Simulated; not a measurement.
## HfN: 5 runs along one coordinate

System: HfN (I-4m2, 2 atoms in the cell).
Method: DFT PBEsol, scalar-relativistic, plane waves, PAW, no spin polarisation.

The 5 runs differ only in the geometry, by a strain of the cell at fixed fractional positions. Against run 3, the strain is εxx = η and εyy = η. The structure derives from a Materials Project entry.

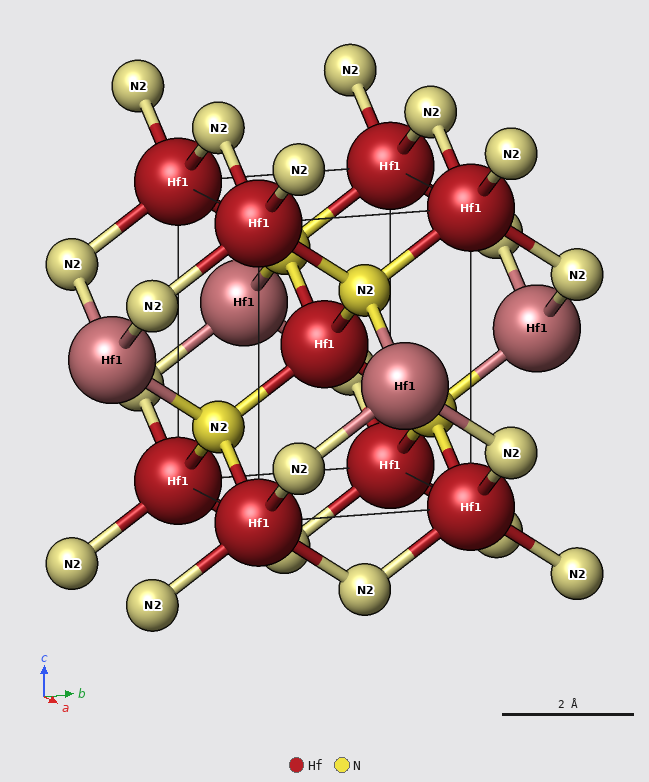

Figure 1. The structure of run 3 (ball-and-stick view of the cell 2 times as large as that of the calculation, set on its symmetry axes, seen slightly off an axis; neighbours outside the cell are drawn fainter; atoms are numbered from 1 in the order of the input). An atom can appear more than once, as a periodic image.

## Input of run 3
```yaml
crystal:
  lattice:
    - [0.0, 2.454822, 2.3320809]
    - [2.454822, 0.0, 2.3320809]
    - [2.454822, 2.454822, 0.0]
  atoms:
    - { symbol: Hf, position: [0.0, 0.0, 0.0] }
    - { symbol: "N", position: [0.75, 0.75, 0.75] }
basis:
  ecutwfc: 420
kpoints:
  mp_grid: { grid: [16, 16, 16] }
hamiltonian:
  xc: pbesol
scf:
  occupations: { method: gaussian, width: 0.15 }
output:
  forces: true
  stress: true
  eigenvalues: true
```

Command:
```bash
dft run input.yaml --threads 1 --pin off --max-ram 2560MiB --backend cpu --events-out ev --progress --plain --runs-dir out
```

Lattice vectors (Å) and fractional positions of run 3:
```
   0.000000    2.454822    2.332081
   2.454822    0.000000    2.332081
   2.454822    2.454822    0.000000
Hf  0.000000  0.000000  0.000000
N   0.750000  0.750000  0.750000
```

Run 4 differs from it as follows:
```diff
-    - [0.0, 2.454822, 2.3320809]
-    - [2.454822, 0.0, 2.3320809]
-    - [2.454822, 2.454822, 0.0]
+    - [0.0, 2.51619255, 2.3320809]
+    - [2.51619255, 0.0, 2.3320809]
+    - [2.51619255, 2.51619255, 0.0]
```

## Results, with one run withheld

| run | strain parameter η (%) | free energy per atom, from the lowest run given (meV) | pressure (GPa) |
| --- | --- | --- | --- |
| 1 | −5.0000 | 145.93 | 33.54 |
| 2 | −2.5000 | 41.22 | 17.89 |
| 3 | 0.0000 | 0.00 | 5.20 |
| 4 | 2.5000 | ? | ? |
| 5 | 5.0000 | 72.47 | −13.15 |

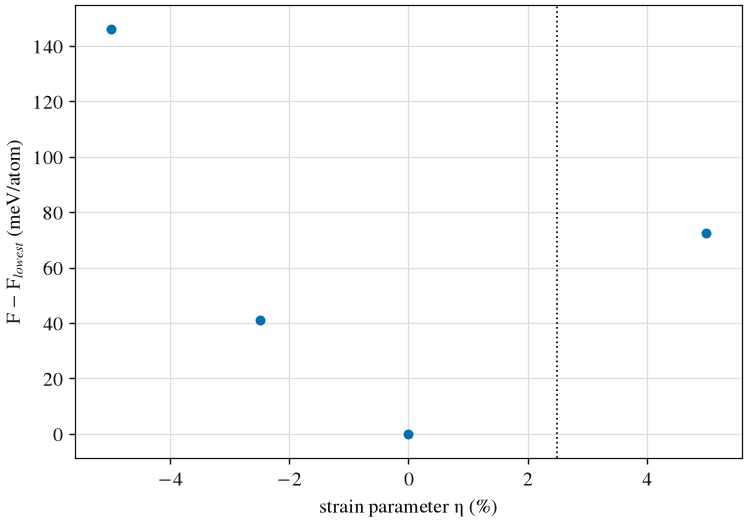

Figure 2. Free energy per atom of the runs given; the dotted line marks run 4.

Fit the runs given and predict run 4.

A quadratic polynomial in the coordinate, fitted to the 4 runs given, misses them by at most 2.59 meV per atom. With x = η + 0.6250, it reads F = 4.3023 − 12.758 x + 4.4327 x² (meV per atom). At run 4 it gives 7.72 meV per atom, and the run itself gives 13.07. The fit has its minimum at η = 0.8141 %.

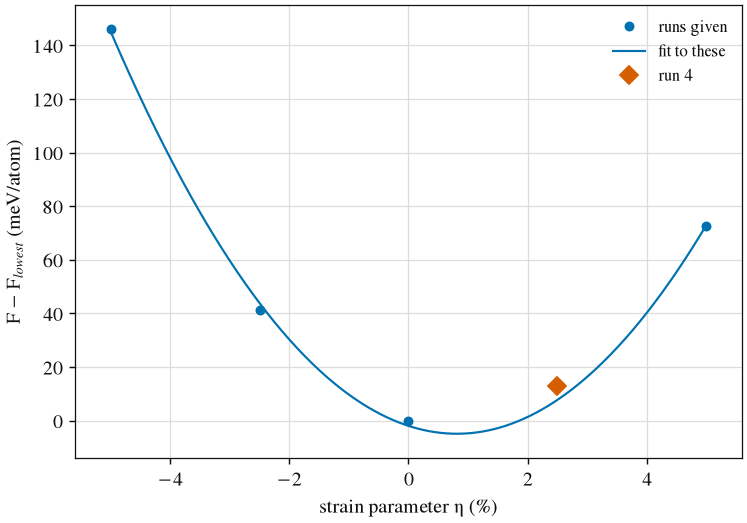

Figure 3. The fit and the withheld run.

## Output, shortened to warnings, some set-up lines, iterations and results (run 4)
```
Basis set: ecut = 420 eV, 583 PW (Γ), exchange–correlation on 48×48×48 points (8 copies of the dense FFT grid, shifted against one another)
Symmetry: 8 space group operations
k-points: 349 of 4096 (time reversal used)
Initial density: superposition of atomic densities (neutral atoms: chi_scale 0, normalization atom), corrected by the library's trained network
[...]
SCF iter   1: F=—  HF=-15979.536747 eV  |F-HF|=—  |Δ(HF+E_count)|=         —  Δρ=1.71e-2  dr2=9.36e-2  ethr=1.77e-3  ⟨swp⟩=4.2  Hψ=26798  notcnv=0
SCF iter   2: F=—  HF=-15979.515288 eV  |F-HF|=—  |Δ(HF+E_count)|=   2.15e-2  Δρ=3.27e-3  dr2=3.15e-3  ethr=3.02e-4  ⟨swp⟩=1.4  Hψ=10059  notcnv=0  defer=40
SCF iter   3: F=—  HF=-15979.515082 eV  |F-HF|=—  |Δ(HF+E_count)|=   2.06e-4  Δρ=1.59e-3  dr2=5.12e-4  ethr=1.01e-5  ⟨swp⟩=2.2  Hψ=10423  notcnv=0  defer=40
SCF iter   4: F=—  HF=-15979.515161 eV  |F-HF|=—  |Δ(HF+E_count)|=   7.86e-5  Δρ=7.29e-4  dr2=1.48e-4  ethr=1.65e-6  ⟨swp⟩=2.0  Hψ=11631  notcnv=0  defer=40
SCF iter   5: F=—  HF=-15979.515115 eV  |F-HF|=—  |Δ(HF+E_count)|=   4.54e-5  Δρ=2.48e-4  dr2=2.16e-5  ethr=4.76e-7  ⟨swp⟩=2.1  Hψ=10927  notcnv=0  defer=40
SCF iter   6: F=—  HF=-15979.515118 eV  |F-HF|=—  |Δ(HF+E_count)|=   2.63e-6  Δρ=8.54e-5  dr2=2.19e-6  ethr=6.97e-8  ⟨swp⟩=2.1  Hψ=12117  notcnv=0  defer=40
SCF iter   7: F=—  HF=-15979.515118 eV  |F-HF|=—  |Δ(HF+E_count)|=   2.47e-7  Δρ=2.59e-5  dr2=1.54e-7  ethr=7.06e-9  ⟨swp⟩=2.0  Hψ=10834  notcnv=0  defer=40
SCF iter   8: F=-15979.515118 eV  HF=-15979.515118 eV  |F-HF|=1.71e-9  |Δ(HF+E_count)|=   1.36e-7  Δρ=6.57e-6  dr2=1.17e-8  ethr=3.23e-10  ⟨swp⟩=6.0  Hψ=28008  notcnv=0
SCF 1 converged in 8 iterations: F = -15979.515118 eV  dr2 = 1.17e-8
SCF converged after 8 iterations
Free energy (F): -15979.515118 eV
Harris-Foulkes:  -15979.515118 eV  (|F-HF|=1.71e-9)
Internal energy: -15979.507716 eV  (E = F + TS)
E sigma→0 (E₀):  -15979.511417 eV
Entropy (-TS):   -0.007402 eV (-3.701 meV/atom)
Fermi energy:    17.741934 eV
--- Per-component energies (eV) ---
  E_band       = 2.126612
  E_kinetic    = 552.821781
  E_local      = -5644.497086  (includes V_loc(G=0)·N_el)
  E_nonlocal   = -1192.266915
  E_hartree    = 2613.471030
  E_xc         = -356.859229
  E_vxc        = -341.549188  (∫ρ·V_xc dr)
  E_paw        = -6929.645360  (= ΣΔE_a)
  E_vpaw       = 1400.676873  (= ΣTr[D̂ρ^β])
  E_aug_tail   = 0.000090  (compensation charges beyond the density's cutoff)
  E_ewald      = -5023.811218
  E_core_change = 1.279190  (= ΣΔE_core)
  E_smearing   = -0.007402  (= −TS)
  E_closure    = 0.000000  (closes the sum)
  Σ components = -15979.515118   (vs F -15979.515118, Δ=0.00e0)
--- Forces (eV/Å), atoms counted from 1 ---
  atom   1  Hf    -0.00000000     0.00000000     0.00000000
  atom   2  N      0.00000000     0.00000000    -0.00000000
  max |Σ_I F_I| component: 2.78e-17 eV/Å
--- Stress (GPa, compression-positive) ---
       -8.328900      -0.000000       0.000000
       -0.000000      -8.328900       0.000000
       -0.000000       0.000000       1.684997
  P = ⅓ Tr σ = -4.9909 GPa (-49.909 kbar)
```

Notes: Spin–orbit coupling is left out, which matters for Hf. The cell holds an odd number of electrons but the run has no spin polarisation.

Cost: 5 timed runs behind this (PBEsol single point; inputs of 2 atoms) needed 9.3 to 21 s of wall time each (median 20 s), on one thread of Arm Neoverse V1. The hosts were shared, and the program was a development build.
